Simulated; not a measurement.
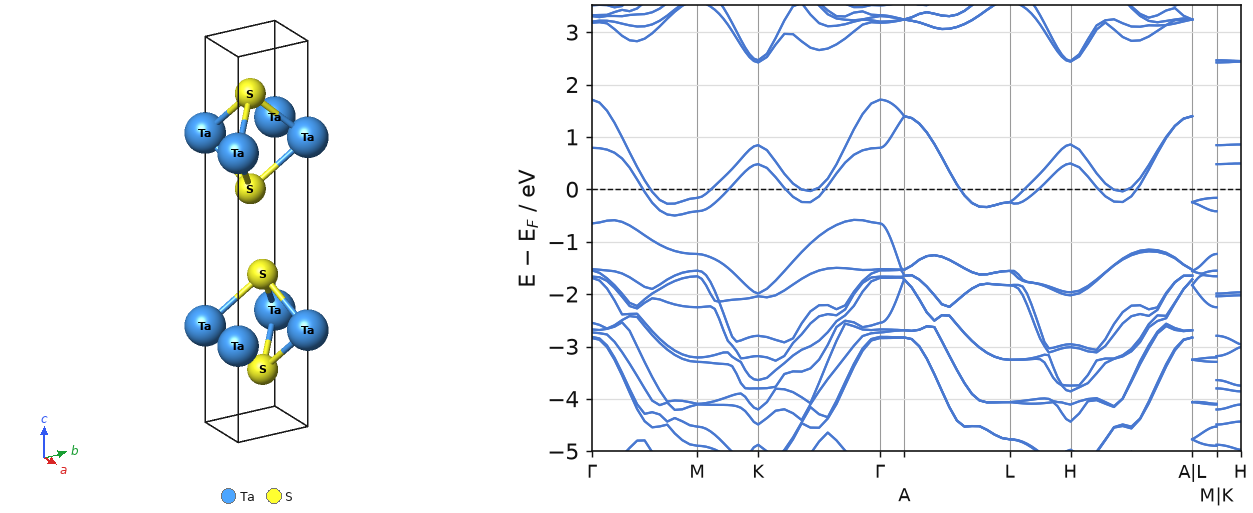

Band structure, beside the structure. Energies are counted from the Fermi level.

Calculation on TaS₂, space group P6_3/mmc (No. 194), 6 atoms in the cell; a = 3.339 Å, c = 12.551 Å (hexagonal axes).

Method: r2SCAN, built-in PAW, spin-orbit coupling, no magnetisation, 7×7×3 k mesh, 500 eV cutoff, Fermi-Dirac smearing of 0.05 eV.

**Metal, semiconductor or insulator?**

A metal: bands cross the Fermi level along this path.

The PAW data sets were made with another functional. The k mesh is thin for a metal, so its Fermi level is uncertain by some hundredths of an eV. The cell is a database's computed one. Bands are joined in order of energy, so crossings between the computed points show as kinks or gaps.

The r2SCAN band structure with spin-orbit coupling behind this needed 6.4 min on 2 threads of Intel Xeon at 2.5 GHz (Skylake/Cascade Lake). Shared host; development build.
